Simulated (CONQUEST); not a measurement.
## Run report: LuSb, geometry relaxation (part 1 of 2)

The run: geometry relaxation of LuSb (Fm-3m, 4 atoms in the cell). Method and program: Kohn-Sham DFT of a periodic cell, LDA, PseudoDojo NC PBEsol, no spin polarisation (CONQUEST 1.3).

The structure derives from a Materials Project entry. It belongs to a series of runs on one base structure; here: volume scaled by 1.25.

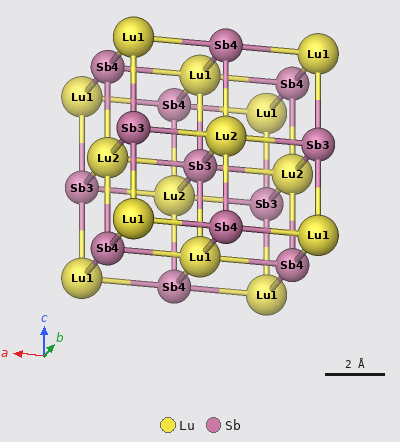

The input geometry (ball-and-stick view of the cell 2 times as large as that of the calculation, set on its symmetry axes, seen at an oblique angle; atoms are numbered from 1 in the order of the input).

Input
```
IO.Title LuSb
IO.Coordinates coords.dat
IO.FractionalAtomicCoords T
IO.Iprint 2
IO.Iprint_init 1
General.NumberOfSpecies 2
General.PseudopotentialType hamann
General.FunctionalType 3
General.DifferentFunctional T
AtomMove.TypeOfRun cg
Grid.GridCutoff 120
DM.SolutionMethod diagon
Diag.MPMesh T
Diag.GammaCentred T
Diag.MPMeshX 4
Diag.MPMeshY 4
Diag.MPMeshZ 3
Diag.kT 0.00099223
minE.SCTolerance 1e-6
SC.MaxIters 100
IO.AtomChargeOutput T
AtomMove.NumSteps 25
AtomMove.WriteExtXYZ T
AtomMove.OutputFreq 1
AtomMove.WriteXSF F
AtomMove.MaxForceTol 1e-3
AtomMove.OptCell T
AtomMove.OptCellMethod 3
AtomMove.StressTolerance 0.2
AtomMove.CGLineMin safe
AtomMove.TargetPressure 20
%block ChemicalSpeciesLabel
1 174.970 Lu
2 121.750 Sb
%endblock
```

Run on 1 thread of Intel Xeon (Sapphire Rapids), 16 GiB of memory available, shared host.

Command:
```bash
Conquest
```

Output
```
Simulation cell dimensions:     8.7497 a0 x     8.7497 a0 x    12.3740 a0

      Atomic coordinates (a0)
         Atom         X         Y         Z  Species
            1    0.0000    0.0000    0.0000        1
            2    4.3749    4.3749    6.1870        1
            3    0.0000    0.0000    6.1870        2
            4    4.3749    4.3749    0.0000        2

         Monkhorst-Pack mesh:   4 x   4 x   3 gamma-centred
        This calculation includes non-local pseudopotentials,
         with a maximum core radius of      8.91980551

    Job title: LuSb
    Job to be run: Combined CG atomic and cell relaxation

    Ground state search:
      Support functions represented with PAO basis
      1:1 PAO to SF mapping
      Non-spin-polarised electrons
      Solving for the K matrix using diagonalisation
      Using Fermi-Dirac smearing

    Integration grid size:     48 x   48 x   64

    Integration grid spacing:  0.182 a0 x 0.182 a0 x 0.193 a0

    Number of species:  2
    --------------------------------------------------------
    |   #  mass (au)  Charge (e)  SF Rad (a0)  NSF  Label  |
    --------------------------------------------------------
    |   1    174.970      11.000        9.281   10  Lu     |
    |   2    121.750      15.000        7.734    9  Sb     |
    --------------------------------------------------------
          SCF tolerance:                 0.00000100
          SCF iterations:               100

    The functional used will be LSDA PW92

           radial cut-off to be used is taken to be max PAO cut-off radius for this species:    8.919806

           greatest ang. mom. for making density from PAOs:  2

           radial cut-off to be used is taken to be max PAO cut-off radius for this species:    7.435009

           greatest ang. mom. for making density from PAOs:  2
    Minimum blocs/proc is     2304. Maximum blocs/proc is     2304
    set_atom_dens: In set_atomic_density, electrons :      52.000000000000
 matrix_size & matrix_size_padH =           38          38

    Screened ion int: energy:    -198.821661260662 Ha

    full_cg_run: starting relaxation with safemin line minimisation
    full_cg_run: tolerance:   0.0010Ha/a0 maximum steps:   25
      PulayMixSC: Starting Pulay mixing, A_up =  0.500 A_dn =  0.500
      PulayMixSC: Spin non-polarised calculation.
          Harris-Foulkes Energy            :      -274.872613155694580 Ha
          Free Energy (E-TS)               :      -274.872613662779997 Ha
      PulayMixSC: Pulay iteration     1 residual:              0.19912E-02
          Harris-Foulkes Energy            :      -274.825193416287675 Ha
          Free Energy (E-TS)               :      -274.825232674373922 Ha
      PulayMixSC: Pulay iteration     2 residual:              0.59105E-03
          Harris-Foulkes Energy            :      -274.823004661175673 Ha
          Free Energy (E-TS)               :      -274.823016345317740 Ha
      PulayMixSC: Pulay iteration     3 residual:              0.23427E-03
          Harris-Foulkes Energy            :      -274.822964842579836 Ha
          Free Energy (E-TS)               :      -274.822977237950170 Ha
      PulayMixSC: Pulay iteration     4 residual:              0.24960E-04
          Harris-Foulkes Energy            :      -274.822957651017191 Ha
          Free Energy (E-TS)               :      -274.822969894118046 Ha
      PulayMixSC: Pulay iteration     5 residual:              0.58217E-05
          Harris-Foulkes Energy            :      -274.822957043773840 Ha
          Free Energy (E-TS)               :      -274.822969240372800 Ha
      PulayMixSC: Pulay iteration     6 residual:              0.17145E-06
      PulayMixSC: Reached SCF tolerance of  0.17145E-06 after      6 iterations
      | Number of electrons      =        52.000124
      | GS Energy as E-(1/2)TS   =      -274.822963142073320 Ha
      | Free Energy as E-TS      =      -274.822969240372800 Ha
      |* Harris-Foulkes energy   =      -274.822957043773840 Ha
      |* DFT total energy        =      -274.822957043402766 Ha

      force: Forces on atoms (Ha/a0)
      force:  Atom   X              Y              Z
      force:     1   0.0000000000   0.0000000000  -0.0000000000
      force:     2  -0.0000000000   0.0000000000  -0.0000000000
      force:     3   0.0000000000   0.0000000000   0.0000000000
      force:     4  -0.0000000000  -0.0000000000  -0.0000000000

      force: Maximum force :        0.00000000(Ha/a0) on atom         3 in z direction
      force: Force Residual:        0.00000000 Ha/a0
      force: Total stress:         13.89420445    13.89420445    14.45348940 GPa
      force: Average pressure:    -14.08063277 GPa

      get_E_and_F: Change in energy during last step of electronic optimisation:  0.60724E-06

    GeomOpt - Iter:    0 MaxF:   0.00000000 Ha/a0 H:    -274.17897631 Ha MaxS:  34.45348940 GPa

WARNING:  Maximum force below threshold; consider only optimising cell

      safemin_full: seeking bracketing triplet of points

    WARNING!! Big change of the cell        0.7817278523        0.7817278523        0.7781261650
      PulayMixSC: Starting Pulay mixing, A_up =  0.500 A_dn =  0.500
      PulayMixSC: Spin non-polarised calculation.
          Harris-Foulkes Energy            :      -274.675671840005634 Ha
          Free Energy (E-TS)               :      -274.675862951907902 Ha
      PulayMixSC: Pulay iteration     1 residual:              0.15745E-02
          Harris-Foulkes Energy            :      -274.645998391374519 Ha
          Free Energy (E-TS)               :      -274.646049845850257 Ha
      PulayMixSC: Pulay iteration     2 residual:              0.50135E-03
          Harris-Foulkes Energy            :      -274.644488350107281 Ha
          Free Energy (E-TS)               :      -274.644572997182138 Ha
      PulayMixSC: Pulay iteration     3 residual:              0.20710E-03
          Harris-Foulkes Energy            :      -274.644326917217313 Ha
          Free Energy (E-TS)               :      -274.644409280139882 Ha
      PulayMixSC: Pulay iteration     4 residual:              0.90582E-05
          Harris-Foulkes Energy            :      -274.644327925939820 Ha
          Free Energy (E-TS)               :      -274.644408809088986 Ha
[... 44 further cycles ...]
      PulayMixSC: Pulay iteration     2 residual:              0.62438E-06
      PulayMixSC: Reached SCF tolerance of  0.62438E-06 after      2 iterations
      | Number of electrons      =        52.000030
      | GS Energy as E-(1/2)TS   =      -274.869912216403065 Ha
      | Free Energy as E-TS      =      -274.869986327729919 Ha
      |* Harris-Foulkes energy   =      -274.869838105076269 Ha
      |* DFT total energy        =      -274.869838102261724 Ha
      get_E_and_F: Change in energy during last step of electronic optimisation: -0.22247E-06
      PulayMixSC: Starting Pulay mixing, A_up =  0.500 A_dn =  0.500
      PulayMixSC: Spin non-polarised calculation.
          Harris-Foulkes Energy            :      -274.869928943499190 Ha
          Free Energy (E-TS)               :      -274.870076157311985 Ha
      PulayMixSC: Pulay iteration     1 residual:              0.10380E-05
          Harris-Foulkes Energy            :      -274.869928293519365 Ha
          Free Energy (E-TS)               :      -274.870075693069225 Ha
      PulayMixSC: Pulay iteration     2 residual:              0.35373E-06
      PulayMixSC: Reached SCF tolerance of  0.35373E-06 after      2 iterations
      | Number of electrons      =        52.000031
      | GS Energy as E-(1/2)TS   =      -274.870001993294295 Ha
      | Free Energy as E-TS      =      -274.870075693069225 Ha
      |* Harris-Foulkes energy   =      -274.869928293519365 Ha
      |* DFT total energy        =      -274.869928292550981 Ha
      get_E_and_F: Change in energy during last step of electronic optimisation:  0.64998E-06

WARNING: Electronic structure dE is similar to atom movement dE; increase tolerance      0.000000649980      0.000000254184

      PulayMixSC: Starting Pulay mixing, A_up =  0.500 A_dn =  0.500
      PulayMixSC: Spin non-polarised calculation.
          Harris-Foulkes Energy            :      -274.869973231770132 Ha
          Free Energy (E-TS)               :      -274.870120111528365 Ha
      PulayMixSC: Pulay iteration     1 residual:              0.47828E-06
      PulayMixSC: reached SCF residual of  0.47828E-06 after      1 iterations
      | Number of electrons      =        52.000000
      | GS Energy as E-(1/2)TS   =      -274.870046671649277 Ha
      | Free Energy as E-TS      =      -274.870120111528365 Ha
      |* Harris-Foulkes energy   =      -274.869973231770132 Ha
      |* DFT total energy        =      -274.869973226472439 Ha
      get_E_and_F: Change in energy during last step of electronic optimisation: -0.44938E-04

WARNING: Electronic structure dE is similar to atom movement dE; increase tolerance     -0.000044938251      0.000000048483

      PulayMixSC: Starting Pulay mixing, A_up =  0.500 A_dn =  0.500
      PulayMixSC: Spin non-polarised calculation.
          Harris-Foulkes Energy            :      -274.869995417743496 Ha
          Free Energy (E-TS)               :      -274.870142209984238 Ha
      PulayMixSC: Pulay iteration     1 residual:              0.29535E-06
      PulayMixSC: reached SCF residual of  0.29535E-06 after      1 iterations
      | Number of electrons      =        52.000000
      | GS Energy as E-(1/2)TS   =      -274.870068813863895 Ha
      | Free Energy as E-TS      =      -274.870142209984238 Ha
      |* Harris-Foulkes energy   =      -274.869995417743496 Ha
      |* DFT total energy        =      -274.869995416870495 Ha
      get_E_and_F: Change in energy during last step of electronic optimisation: -0.22186E-04

WARNING: Electronic structure dE is similar to atom movement dE; increase tolerance     -0.000022185973      0.000000229267

      PulayMixSC: Starting Pulay mixing, A_up =  0.500 A_dn =  0.500
      PulayMixSC: Spin non-polarised calculation.
          Harris-Foulkes Energy            :      -274.870006828689952 Ha
          Free Energy (E-TS)               :      -274.870153411816318 Ha
      PulayMixSC: Pulay iteration     1 residual:              0.27651E-06
      PulayMixSC: reached SCF residual of  0.27651E-06 after      1 iterations
      | Number of electrons      =        52.000000
      | GS Energy as E-(1/2)TS   =      -274.870080120253135 Ha
      | Free Energy as E-TS      =      -274.870153411816318 Ha
      |* Harris-Foulkes energy   =      -274.870006828689952 Ha
      |* DFT total energy        =      -274.870006826711460 Ha
      get_E_and_F: Change in energy during last step of electronic optimisation: -0.11411E-04

WARNING: Electronic structure dE is similar to atom movement dE; increase tolerance     -0.000011410946      0.000000001820

      PulayMixSC: Starting Pulay mixing, A_up =  0.500 A_dn =  0.500
      PulayMixSC: Spin non-polarised calculation.
          Harris-Foulkes Energy            :      -274.870012712644780 Ha
          Free Energy (E-TS)               :      -274.870159347026345 Ha
      PulayMixSC: Pulay iteration     1 residual:              0.22926E-06
      PulayMixSC: reached SCF residual of  0.22926E-06 after      1 iterations
      | Number of electrons      =        52.000000
      | GS Energy as E-(1/2)TS   =      -274.870086029835591 Ha
      | Free Energy as E-TS      =      -274.870159347026345 Ha
      |* Harris-Foulkes energy   =      -274.870012712644780 Ha
      |* DFT total energy        =      -274.870012711801280 Ha
      get_E_and_F: Change in energy during last step of electronic optimisation: -0.58840E-05

WARNING: Electronic structure dE is similar to atom movement dE; increase tolerance     -0.000005883955     -0.000000290354

      PulayMixSC: Starting Pulay mixing, A_up =  0.500 A_dn =  0.500
      PulayMixSC: Spin non-polarised calculation.
          Harris-Foulkes Energy            :      -274.870006860578371 Ha
          Free Energy (E-TS)               :      -274.870153468858689 Ha
      PulayMixSC: Pulay iteration     1 residual:              0.15833E-06
      PulayMixSC: reached SCF residual of  0.15833E-06 after      1 iterations
      | Number of electrons      =        52.000000
      | GS Energy as E-(1/2)TS   =      -274.870080164718502 Ha
      | Free Energy as E-TS      =      -274.870153468858689 Ha
      |* Harris-Foulkes energy   =      -274.870006860578371 Ha
      |* DFT total energy        =      -274.870006860059334 Ha
      get_E_and_F: Change in energy during last step of electronic optimisation:  0.58521E-05

WARNING: Electronic structure dE is similar to atom movement dE; increase tolerance      0.000005852066     -0.000000030068

      safemin_full: Interpolating minimum
```

Hardware: one thread of Intel Xeon Platinum 8488C (Sapphire Rapids). The machine was shared.
